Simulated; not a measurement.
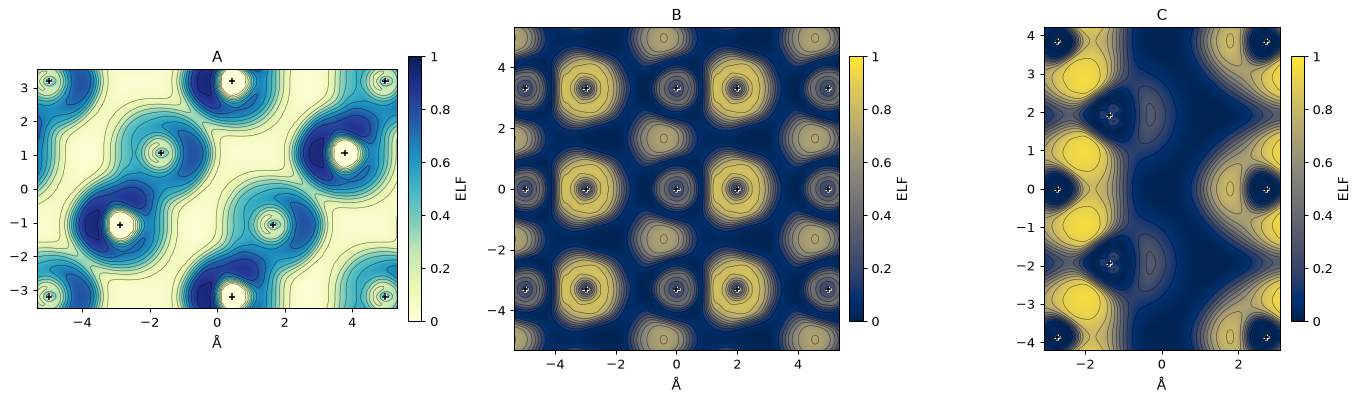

The ELF of 3 systems, each on a plane through atoms (crosses mark nuclei in the plane).

Theory: Kohn-Sham DFT of a periodic cell, HSE06 form with a typed share of exact exchange, built-in PAW.

System 1: MgO, the (11̄0) plane of the conventional cell. Space group P6₃mc; a structure from a database of computed crystals, not necessarily the ambient phase.

```
CELL_PARAMETERS angstrom
3.30779 0.00000 0.00000
-1.65389 2.86463 0.00000
0.00000 0.00000 4.98288
ATOMIC_POSITIONS crystal
Mg 0.66667 0.33333 0.50216
Mg 0.33333 0.66667 0.00216
O 0.66667 0.33333 0.90244
O 0.33333 0.66667 0.40244
```

System 2: AlP, the (101) plane of the conventional cell. Space group F-43m.

```
P Al
1.0
     5.45100    0.00000    0.00000
     0.00000    0.00000   -5.45100
     0.00000    5.45100    0.00000
P Al
4 4
Direct
  0.75000 0.75000 0.25000
  0.25000 0.75000 0.75000
  0.25000 0.25000 0.25000
  0.75000 0.25000 0.75000
  0.50000 0.50000 0.00000
  0.00000 0.50000 0.50000
  0.00000 0.00000 0.00000
  0.50000 0.00000 0.50000
```

System 3: AsP, the (110) plane of the conventional cell. Space group R3m; a structure from a database of computed crystals, not necessarily the ambient phase; not relaxed (largest force 0.4 eV/Å); computed pressure about −2 GPa in this cell.

```
CELL_PARAMETERS angstrom
-1.84263 3.19153 0.00000
3.68526 0.00000 0.00000
0.00000 0.00000 -9.97882
ATOMIC_POSITIONS crystal
As 0.33333 0.66667 0.89414
As 0.66667 0.33333 0.56081
As 0.00000 0.00000 0.22748
P 0.00000 0.00000 0.77252
P 0.33333 0.66667 0.43919
P 0.66667 0.33333 0.10586
```

### Match each panel to its system.

Panel A is system 3, AsP: the plane holds As and P. As–P (2.45 Å): the ELF peaks at about 0.90 between the atoms: a covalent bond. Panel B is system 1, MgO: the plane holds Mg and O. Mg–O (1.99 Å): the ELF peaks at about 0.85 in the valence shell of O, 0.7 Å from its nucleus, and is about 0.35 at the midpoint (a closed-shell, largely ionic contact). Panel C is system 2, AlP: the plane holds P and Al. Al–P (2.36 Å): the ELF peaks at about 0.95 between the atoms (localised, covalent bonding).

Timing: 3 timed runs behind this (inputs of 2 to 4 atoms) took 8.2 to 23 s of wall time each, on 2 threads of Intel Xeon at 2.7 GHz. Launch command: `dft run input.yaml --threads 2 --pin off --max-ram 5632MiB --backend cpu --events-out ev --progress --plain --runs-dir out`. The hosts were shared, so the times are rough. The program was a development build.
